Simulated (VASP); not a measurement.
This input was run:

POSCAR:
```
In2Pt
1.0
    0.0000000000      3.1820000000      3.1820000000
    3.1820000000      0.0000000000      3.1820000000
    3.1820000000      3.1820000000      0.0000000000
In Pt
2 1
Direct
    0.2500000000      0.2500000000      0.2500000000
    0.7500000000      0.7500000000      0.7500000000
    0.0000000000      0.0000000000      0.0000000000
```

INCAR.step1:
```
SYSTEM = In2Pt
ALGO = Fast
EDIFF = 1E-6
ENCUT = 520
GGA = PE
ISIF = 2
ISMEAR = -1
LASPH = .True.
LCHARG = .True.
LMAXMIX = 4
LREAL = .False.
LWAVE = .False.
NBANDS = 25
NELM = 100
PREC = Accurate
SIGMA = 0.03
```

KPOINTS.step1:
```
k-points
0
Gamma
  11 11 11
  0 0 0
```

INCAR.step2:
```
SYSTEM = In2Pt
ALGO = Fast
EDIFF = 1E-6
ENCUT = 520
GGA = PE
ICHARG = 11
ISIF = 2
ISMEAR = -5
LASPH = .True.
LCHARG = .False.
LMAXMIX = 4
LORBIT = 11
LREAL = .False.
LWAVE = .False.
NBANDS = 25
NEDOS = 2001
NELM = 100
PREC = Accurate
SIGMA = 0.03
```

KPOINTS.step2:
```
k-points
0
Gamma
  17 17 17
  0 0 0
```

System: fluorite-type PtIn2, space group Fm-3m (No. 225), 3 atoms in the primitive cell.

Computed with VASP: PBE, VASP PAW PBE potentials, release 64 (In_d, Pt), no spin polarisation, no spin-orbit coupling, 11×11×11 k mesh in the self-consistent step, 520 eV cutoff, Fermi-Dirac smearing of 0.03 eV.

What will the density of states look like?

It is a metal. The density of states at the Fermi level is about 1.1 per eV and cell (mean within 0.25 eV), or 0.38 per atom. By projected weight, the states within 0.3 eV of the Fermi level are Pt (54 %) and In (46 %). The tallest peak in the window is at −2.9 eV; by projected weight it is Pt almost alone (inside the spheres).

The density of states was taken on a 17×17×17 mesh with the tetrahedron method. Spin-orbit coupling is left out, which matters for Pt and In.

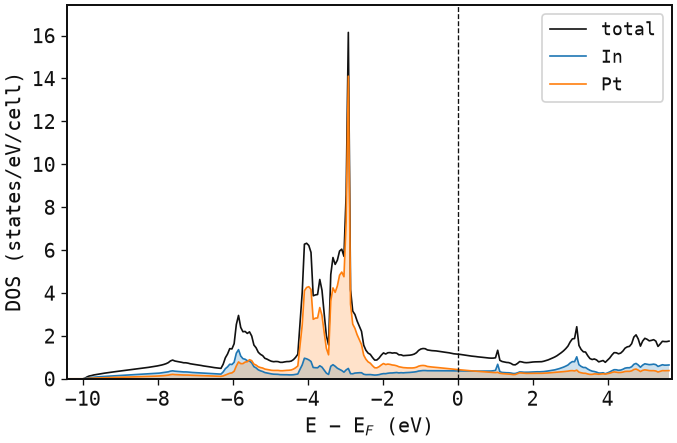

Density of states. Energies are counted from the Fermi level. The partial curves are projected inside the PAW spheres; the rest of the total lies in parts that aren't drawn and between the spheres.

Cost: the VASP run behind this (3 atoms in its input) took 3.5 min (wall time) on one MPI rank of Intel Xeon Platinum 8488C (Sapphire Rapids). The command was `mpirun -np 1 vasp_std > vasp.out`. The host was shared with other jobs, which can slow a run.
